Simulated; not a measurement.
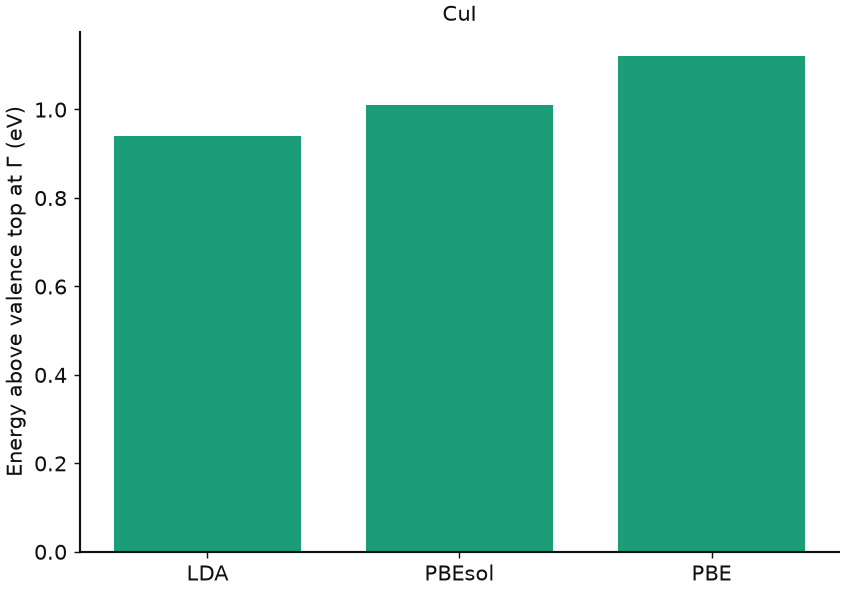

Lowest conduction level at Γ, counted from the valence-band top at Γ, by several methods on one cell of zincblende CuI, space group F-43m, 2 atoms in the primitive cell; cubic a = 6.063 Å. All runs are without spin-orbit coupling and carry no moments.

```csv
method,program,Γ (eV)
LDA,LAPW,0.94
PBEsol,LAPW,1.01
PBE,LAPW,1.12
```

Question: What does r2SCAN give? It was run as: r2SCAN, all-electron LAPW, 9×9×9 k mesh, Fermi-Dirac smearing of 0.03 eV.

Answer: A meta-GGA of this kind opens the gap over the LDA and GGA values shown, the highest of which is 1.12 eV (PBE) at Γ. r2SCAN gives 1.61 eV at Γ, which is +0.49 eV from PBE at Γ.

Question: How do the methods rank at Γ?

Answer: From low to high: LDA 0.94, PBEsol 1.01, PBE 1.12, r2SCAN 1.61 eV.

Settings. LDA: all-electron LAPW, 9×9×9 k mesh, Fermi-Dirac smearing of 0.03 eV. PBEsol: all-electron LAPW, 9×9×9 k mesh, Fermi-Dirac smearing of 0.03 eV. PBE: all-electron LAPW, 9×9×9 k mesh, Fermi-Dirac smearing of 0.03 eV.

Spin-orbit coupling is left out, which matters for I. LDA, GGA and most meta-GGA functionals understate gaps.

Timing: 4 timed runs behind this (inputs of 2 atoms) took 27 to 36 s of wall time each, on one thread of Arm Neoverse V1 or Arm Neoverse V2. Launch command: `dft run input.yaml --threads 1 --pin off --max-ram 2048MiB --backend cpu --events-out ev --progress --plain --runs-dir out`. The hosts were shared, so the times are rough. The program was a development build.
